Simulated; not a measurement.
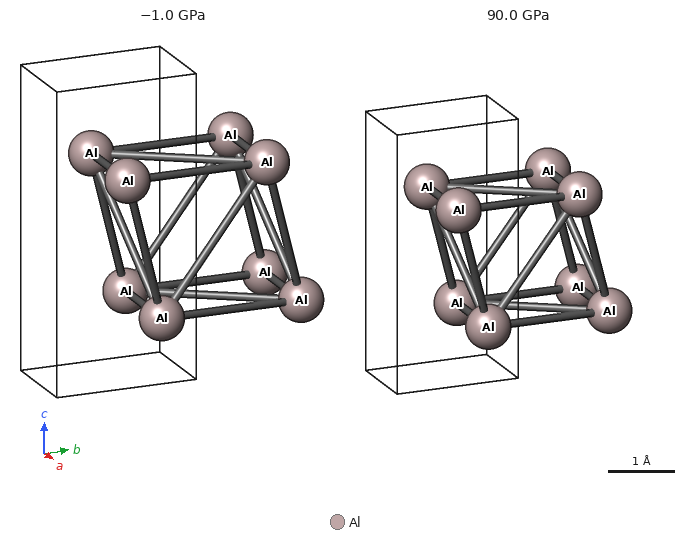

Solid Al (set up in P6_3/mmc), relaxed (cell and atoms) at several target pressures. The picture shows the first and the last member. The picture is a ball-and-stick view of the cell of the calculation, repeated 2 × 2 × 1 with one cell outlined, seen slightly off an axis.

Computed with an electronic-structure code: DFT PBE+D3(BJ), scalar-relativistic, plane waves, PAW. Set-up: plane-wave cutoff 420 eV; k-point mesh 18 × 18 × 10 at −1.0 to 50.0, 21 × 21 × 10 at 90.0 GPa; occupations gaussian; smearing width 0.1 eV; no spin polarisation; cell and atoms relaxed; force threshold 0.008 eV/Å.

```tsv
pressure (GPa)	volume (Å³/atom)	a (Å)	c (Å)
−1.0	16.116	2.815	4.696
0.0	15.919	2.804	4.676
1.0	15.725	2.792	4.657
4.0	15.233	2.763	4.607
12.0	?	?	?
25.0	13.066	2.646	4.309
50.0	11.662	2.546	4.155
90.0	10.305	2.445	3.980
```

### One row is withheld. What does the calculation give there?

Murnaghan's form V = V₀(1 + B′P/B₀)^(−1/B′), with V₀ = 15.919 Å³ from the row at zero pressure, fits the other rows with B₀ = 87.1 GPa and B′ = 3.56 (largest miss 0.023 Å³). At 12.0 GPa it gives 15.919 × (1 + 3.56 × 12.0/87.1)^(−1/3.56) = 14.231 Å³ per atom. The calculation gives 14.207 Å³/atom (a = 2.723 Å, c = 4.425 Å). The estimate is 0.024 Å³/atom too high. From the first member to the last: Al–Al 2.856 → 2.440 Å, Al–Al 2.815 → 2.445 Å.

The whole series:

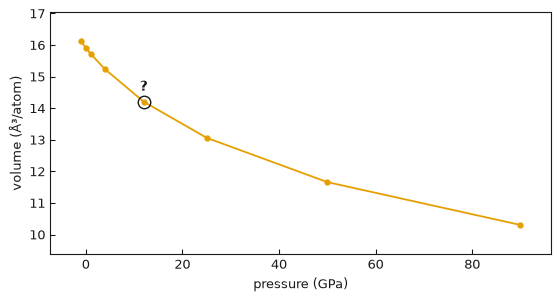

Time and hardware: 8 of the runs behind this (inputs of 2 atoms) needed 12 to 66 s of wall time each (median 18 s), on one thread of Intel Xeon 6975P-C (Granite Rapids), where recorded. Of these: PBE+D3(BJ) cell relaxation, 12 s. Launch command of the longest: `dft run input.yaml --threads 1 --pin off --max-ram 1331MiB --backend cpu --events-out ev --progress --plain --runs-dir out`. Some hosts were shared, so the times are rough. The program was a development build.
